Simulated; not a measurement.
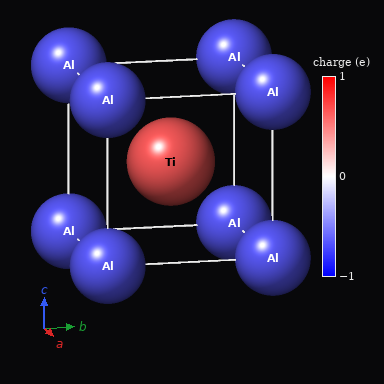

Shown here is a spheres-only view of the crystal, taken slightly off an axis. The edges of the simulation cell are marked. The atoms of this TiAl cell are coloured by their Bader charge.

Level of theory and settings: DFT PBE, scalar-relativistic, plane waves, PAW, E_cut = 420 eV, k-points on a 14×14×14 grid, Gaussian smearing of 0.1 eV, no spin polarisation.

> Describe the charge distribution among the elements.

Most positive: Ti; most negative: Al. Charges: about Ti +0.6 e; Al -0.6 e.

It goes back to a measured structure from the Crystallography Open Database. Earlier steps of the study may have refined or changed the cell and positions. It was the input of a calculation with the program.

The PBE single point behind this (2 atoms in its input) took 18 s of wall time on one thread of Arm Neoverse V1. The host was shared with other jobs. The program was a development build.
